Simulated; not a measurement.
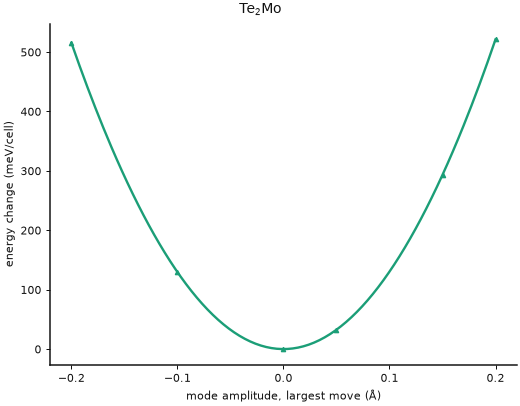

Plotted: energy change against mode amplitude for Te₂Mo, space group P-3m1 (No. 164).

The given structure:
```xyz
6
Lattice="3.4699 0.0000 0.0000 -1.7350 3.0050 0.0000 0.0000 0.0000 25.1285" Properties=species:S:1:pos:R:3 pbc="T T T"
Te    0.0000    2.0034    1.6385
Te    1.7350    1.0017   19.8990
Te    1.7350    1.0017   23.4900
Te    0.0000    2.0034    5.2295
Mo    0.0000    2.0034   21.6917
Mo    1.7350    1.0017    3.4368
```

Displacement pattern for amplitude 1 (x, y, z for each atom, in the order of the cell):
```csv
atom,x,y,z
Te1,-0.71,-0.71,0.00
Te2,-0.67,-0.67,0.00
Te3,0.71,0.71,0.00
Te4,0.67,0.67,0.00
Mo5,0.00,0.00,0.00
Mo6,0.00,0.00,0.00
```

Calculation: a normal mode of the cell frozen into a crystal at growing amplitude, by plane-wave density functional theory with PAW datasets, free energies less that of the undisturbed cell; scalar-relativistic. Level: LDA, no spin polarisation.

wave cutoff 420 eV; k mesh 12×12×2; occupations Gaussian; smearing width 0.05 eV; k shift (0, 0, 0) (mesh steps); start relaxed.

> Is the starting structure at a minimum along this coordinate?

Yes: the energy rises on both sides of the starting structure, which is therefore a minimum along this path.

The computed values:

```json
{"mode amplitude, largest move (Å)": "-0.20", "energy change (meV/cell)": "515.5"}
{"mode amplitude, largest move (Å)": "-0.10", "energy change (meV/cell)": "129.6"}
{"mode amplitude, largest move (Å)": "0.00", "energy change (meV/cell)": "0.0"}
{"mode amplitude, largest move (Å)": "0.05", "energy change (meV/cell)": "32.6"}
{"mode amplitude, largest move (Å)": "0.15", "energy change (meV/cell)": "293.3"}
{"mode amplitude, largest move (Å)": "0.20", "energy change (meV/cell)": "521.3"}
```

Cost: 6 of the runs behind this (LDA single point; inputs of 6 atoms) took 20 to 59 s of wall time each (median 57 s), on 2 threads of AMD EPYC 7R43 (Zen 3). Launch command: `dft run input.yaml --threads 2 --pin off --max-ram 5120MiB --backend cpu --events-out ev --progress --plain --runs-dir out`. The hosts were shared with other jobs. The program was a development build.
